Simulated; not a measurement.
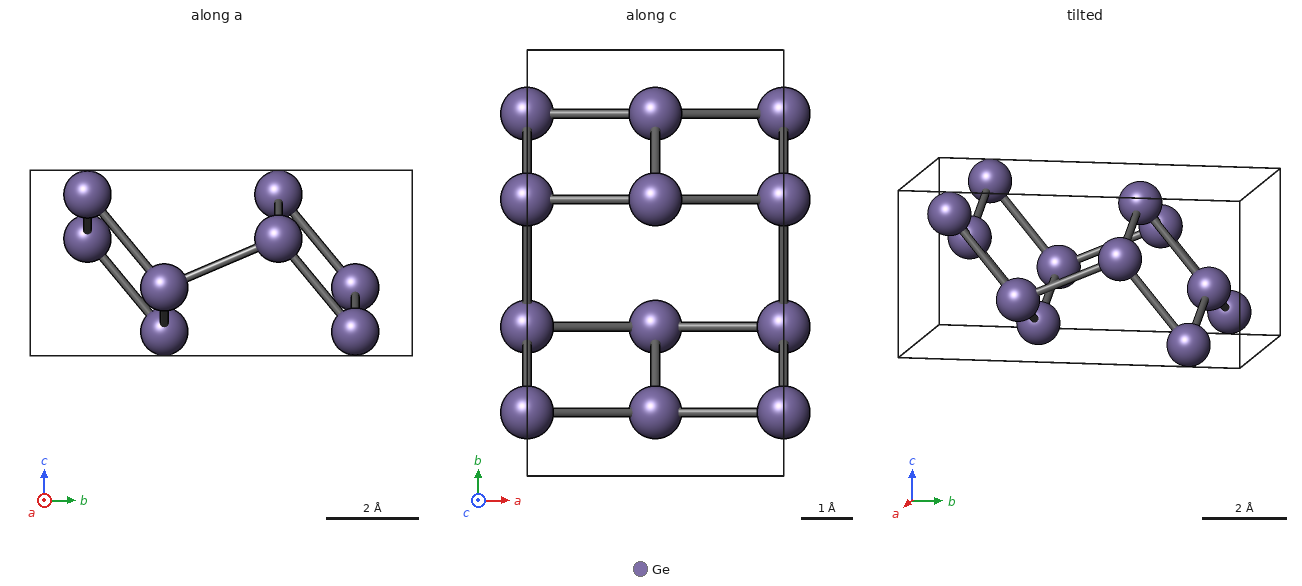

This ball-and-stick model is shown along the a axis, along the c axis and slightly off an axis. The parallelepiped is the conventional unit cell.

The lattice constants are a = 5.04 Å, b = 8.37 Å, c = 4.07 Å, α = 90.00°, β = 90.00°, γ = 90.00°.

Contacts drawn as bonds: Ge–Ge up to 2.93 Å (cut-off distances).

> How many atoms count towards one cell?

8 (germanium), counting shared atoms by their share.

> What are the crystal system and the lattice centring?

Base-centred orthorhombic.

> Name the space group.

Cmce (No. 64), with Ge on 8f.

> Does the bonding give isolated units, chains, sheets or a framework?

The bonds build a three-dimensional framework.

The structure comes from a structure listed in the Materials Project, with elements exchanged, so it need not be a known form of the compound. The geometry is the end of a relaxation with DFT PBE, scalar-relativistic, plane waves, PAW.

Cost: the PBE cell relaxation behind this (4 atoms in its input) needed 74 s of wall time on one thread of Intel Xeon 6975P-C (Granite Rapids), with a peak memory of 0.71 GiB. The host was shared, so the time is rough. The program was a development build.
